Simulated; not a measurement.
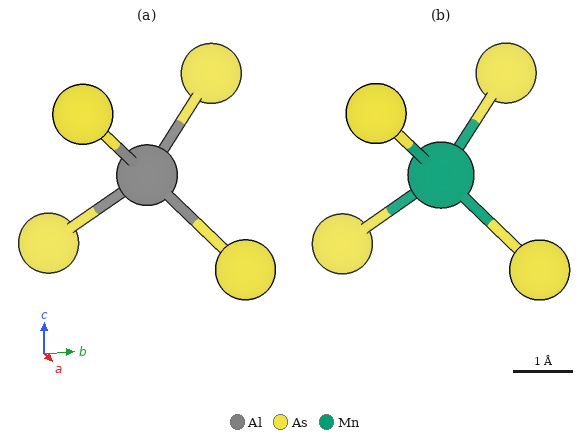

Left: perfect AlAs. Right: the same region with one point defect, after relaxing the atoms in a supercell of 32 sites. A ball-and-stick model of the atoms within 3.8 Å of one point, seen slightly off an axis.

Computed with DFT PBE, scalar-relativistic, plane waves, PAW. Settings: plane-wave cutoff 420 eV; k-point mesh 2 × 2 × 2; occupations gaussian; smearing width 0.01 eV; mesh shifted by (0.5, 0.5, 0.5); collinear spin. The cell is small and the k-mesh coarse, so the numbers are rough. The axes drawn are those of the host's conventional cell.

**Which defect is it?**

An aluminium atom is replaced by manganese.

The charge state of the cell is 0.

**What does the relaxation do around it?**

In the host the Al atom has 4 As at 2.48 Å; the Mn atom ends with 4 As at 2.48 Å. Of the host's atoms, an arsenic atom moves furthest from its site, by 0.03 Å.

Cost: of two of the runs behind this (inputs of 32 atoms), the shorter needed 13 s of wall time and the longer 1.8 min, on 4 threads of Arm Neoverse V1 or Intel Xeon 6975P-C (Granite Rapids). The machines were shared, and the program was a development build.
